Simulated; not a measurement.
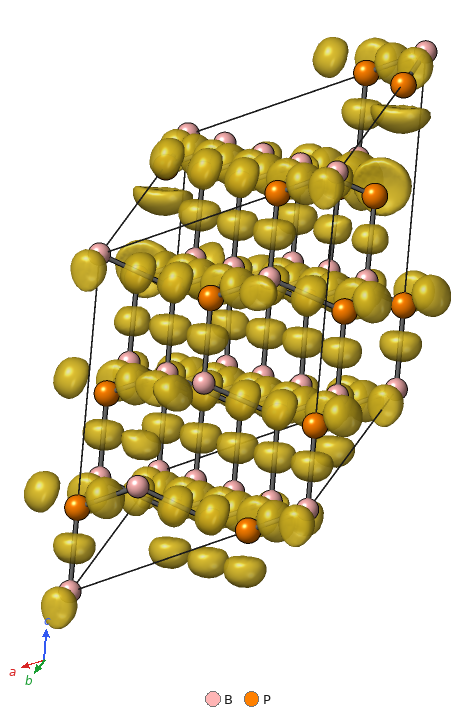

*B$_{15}$P$_{16}$ (cell charge −3, with a compensating background) (cell with a defect). Isosurface of the ELF at 0.85 (yellow), seen at an oblique angle. Only the valence region is drawn (cores and ρ < 0.01 e/Å³ removed). Sticks mark near contacts.*

The program warned that a starting moment wasn't kept; spin-polarised, but the moments vanished.

Theory: DFT PBE, scalar-relativistic, plane waves, PAW.

Question: Identify the bonds, lone pairs and shells in this picture.

Answer: At this value the surface marks out 60 regions between bonded B–P atoms (shared pairs) and four lobes on P, pointing away from the bonds (lone pairs), counted in one cell of 31 atoms. Regions shared between cells count once.

Values along some short contacts:
B–P (1.96 Å): the ELF peaks at about 0.95 between the atoms; a shared electron pair.

Question: Does the calculation make it a metal, or give it a gap?

Answer: It is gapped, with a Kohn–Sham gap of 0.81 eV on the k-point mesh, an upper bound to the gap of this method.

A run of the PBE relaxation behind this (31 atoms in its input) took 22 s of wall time on 4 threads of Arm Neoverse V2, with a peak memory of 0.97 GiB. The host was shared, so the time is rough. The program was a development build.
